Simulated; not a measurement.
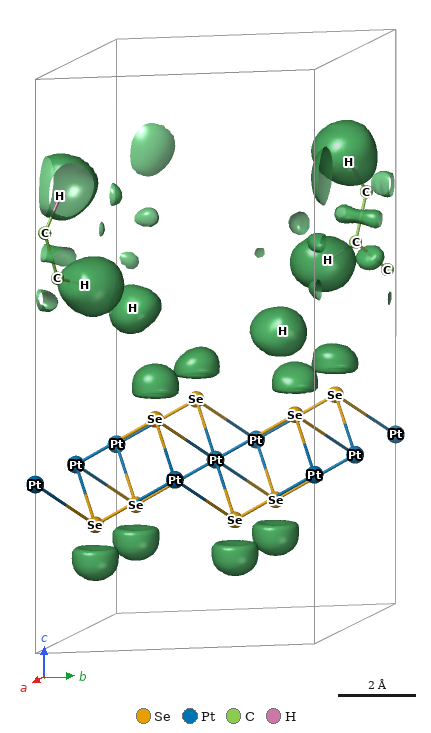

The picture shows: H6Pt4C5Se8 (slab). Isosurface of the electron localisation function at 0.85 (green), seen slightly off an axis. Only the valence region is drawn (cores and ρ < 0.01 e/Å³ removed). Sticks mark near contacts.

Method: DFT PBE+D3(BJ), scalar-relativistic, plane waves, PAW.

In a PAW calculation such maps are meaningful between the atoms, not at the nuclei.

### Identify the bonds, lone pairs and shells in this picture.

At this value the surface marks out five regions between bonded C–C atoms (shared pairs), six regions around hydrogen nuclei and eight lobes on Se, pointing away from the bonds (lone pairs), counted in one cell of 23 atoms. Counts are for one cell; the picture repeats the cell along the surface. Profiles from the grid: C–H (1.09 Å): the ELF climbs to about 1 towards the hydrogen, as it does in any bond to H (a covalent bond by its length). C–C (1.35 Å): the ELF peaks at about 0.95 between the atoms: a covalent bond.

### Metal or insulator at this level of theory?

It is gapped, with a Kohn–Sham gap of 1.1 eV at the computed k-points (the band edges may lie off the mesh, which would make the gap smaller).

The PBE+D3(BJ) relaxation behind this (23 atoms in its input) needed 6.6 min (wall time) on 4 threads of Intel Xeon Platinum 8259CL (Skylake/Cascade Lake), with a peak memory of 3.4 GiB. The command was `dft run input.yaml --threads 4 --pin off --max-ram 10240MiB --backend cpu --events-out ev --progress --plain --runs-dir out`. The host was shared, so the time is rough. The program was a development build.
